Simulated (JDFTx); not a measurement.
# O: 7 runs along one coordinate

System: O (R-3m, 2 atoms in the cell).
Method: Kohn-Sham DFT of a periodic cell, PBE, PseudoDojo-SR-PBE-0.5-standard, no spin polarisation (JDFTx 1.7.0 (patched build)).

The 7 runs differ only in the geometry, by an even scaling of the cell at fixed fractional positions. The structure derives from a Materials Project entry.

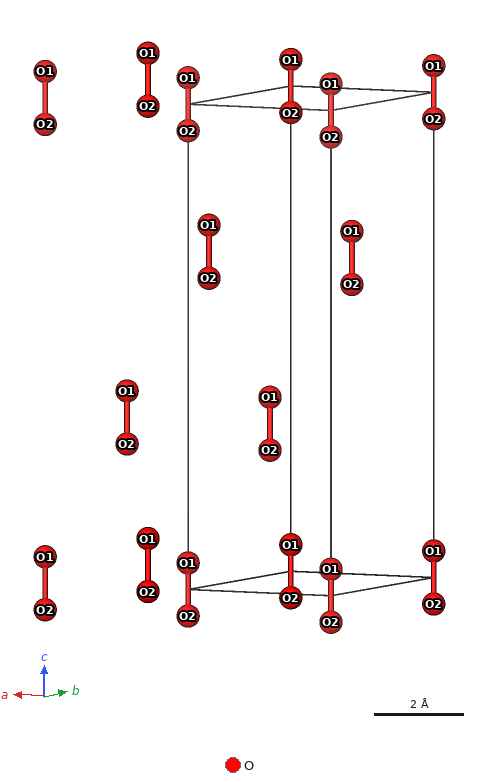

Figure 1. The structure of run 4 (ball-and-stick view of the cell 3 times as large as that of the calculation, set on its symmetry axes, repeated 2 × 1 × 1, seen at an oblique angle; atoms are numbered from 1 in the order of the input).

**Input of run 4**
```
lattice \
    3.1651928133    -3.1651928133     0.0000000000 \
    1.8274249228     1.8274249228    -3.6548498455 \
    7.0524569929     7.0524569929     7.0524569929
coords-type Lattice
ion O      0.0546147200     0.0546147200     0.0546147200 1
ion O      0.9453852800     0.9453852800     0.9453852800 1

ion-species pseudo/O.upf
elec-cutoff 42 336
elec-ex-corr gga-PBE
kpoint-folding 9 9 9
elec-smearing Fermi 0.0018374661
elec-n-bands 11
electronic-SCF nIterations 100 energyDiffThreshold 1e-09
electronic-minimize nIterations 30 energyDiffThreshold 1e-7
forces-output-coords Cartesian

dump-name run.$VAR
dump End Ecomponents EigStats BandEigs Kpoints Forces Stress
```

Command:
```bash
jdftx -c 1 -i O.in -o O.out
```

Run 6 differs from it as follows:
```diff
-    3.1651928133    -3.1651928133     0.0000000000 \
-    1.8274249228     1.8274249228    -3.6548498455 \
-    7.0524569929     7.0524569929     7.0524569929
+    3.2068448638    -3.2068448638     0.0000000000 \
+    1.8514727453     1.8514727453    -3.7029454905 \
+    7.1452631224     7.1452631224     7.1452631224
```

**Results, with one run withheld**

| run | volume per atom (Å³) | free energy per atom, from the lowest run given (meV) | pressure (GPa) |
| --- | --- | --- | --- |
| 1 | 17.046 | 0.00 | −0.43 |
| 2 | 17.409 | 2.15 | −1.55 |
| 3 | 17.772 | 6.70 | −2.55 |
| 4 | 18.134 | 13.41 | −3.45 |
| 5 | 18.497 | 22.05 | −4.26 |
| 6 | 18.860 | ? | ? |
| 7 | 19.223 | 44.38 | −5.64 |

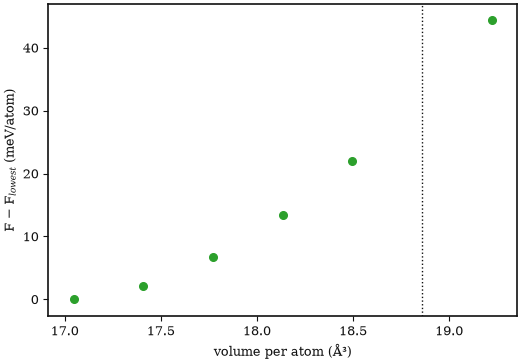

Figure 2. Free energy per atom of the runs given; the dotted line marks run 6.

Estimate the energy of run 6 from the others.

A cubic polynomial in V^(−2/3) (the Birch–Murnaghan form), fitted to the 6 runs given, misses them by at most 0.01 meV per atom. With x = V^(−2/3) − 0.14565 Å⁻², it reads F = 10.499 − 3538.6 x + 2.9357e+05 x² + 1.4376e+05 x³ (meV per atom). At run 6 it gives 32.44 meV per atom, and the run itself gives 32.44. The slope of the fit gives a pressure −dF/dV of −4.94 GPa there, and the run prints −4.99 GPa. The two needn't agree exactly: the fit is approximate, and the printed stress carries an error of its own. The fit has no minimum inside this range.

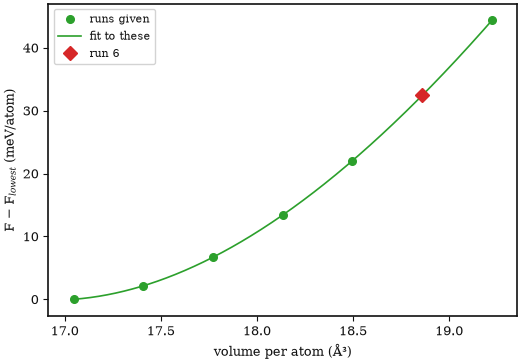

Figure 3. The fit and the withheld run.

**Some lines of the output (run 6)**
```
[...]
unit cell volume = 254.545
     Etot =      -31.8517317137665970
        F =      -31.8533370577607009
	HOMO-LUMO gap: +0.000289
	Optical gap  : +0.006007 at state 28 ( [ +0.111111 +0.111111 +0.444444 ] spin 0 )
```

Cost: 7 timed runs behind this (PBE equation of state; inputs of 2 atoms) took 1.9 to 2.3 min of wall time each (median 2 min), on one thread of Intel Xeon Platinum 8375C (Ice Lake). The hosts were shared with other jobs.
